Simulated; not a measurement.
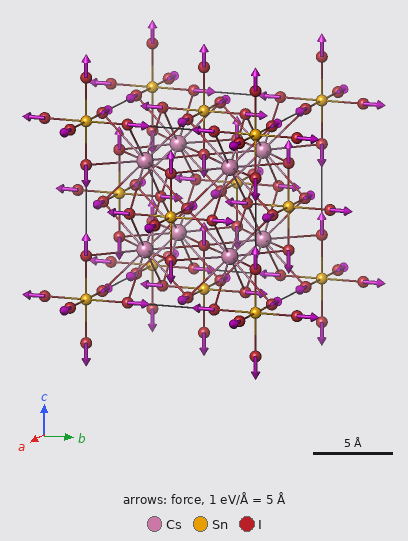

Starting geometry of solid Cs₂SnI₆ (set up in Fm-3m) with the computed forces as purple arrows. The picture is a ball-and-stick view of the conventional cell (4 times the calculation's cell), seen slightly off an axis. Lengths and directions refer to the drawn axes.

The calculation used DFT, PBE, plane-wave PAW, default files, scalar-relativistic, frozen cores. (plane-wave cutoff 420 eV; k-point mesh 5 × 5 × 5; occupations fermi dirac; smearing width 0.02 eV; no spin polarisation; potentials kind: paw, frozen_core: stored; atoms relaxed in a fixed cell; force threshold 0.02 eV/Å; at most 60 steps)

Q: What follows when this structure is relaxed?

A: It isn't relaxed: the largest force vector, on I atoms, is 0.31 eV/Å. The atoms end up moving mostly along the starting forces (cosine between the two patterns 1.00). The largest moves, 0.044 Å, are those of I atoms. Sn and Cs stay in place. The cell doesn't change. Among the contacts that change: I–Sn 2.849 → 2.893 Å. The space group stays Fm-3m (No. 225). The energy falls by 40.0 meV per cell of the calculation in 1 accepted move (2 points after the start). Largest force component: 0.31 eV/Å at the start, 0.0047 eV/Å at the end. 1 step only repeated the SCF at the same geometry.

The run behind this (9 atoms in its input) needed 59 s of wall time on 4 threads of AMD EPYC (Zen 3), with a peak memory of 1.2 GiB. Launch command: `dft run input.yaml --threads 4 --pin off --max-ram 8192MiB --backend cpu --events-out ev --progress --plain --runs-dir out`. The host was shared, so the time is rough. The program was a development build.
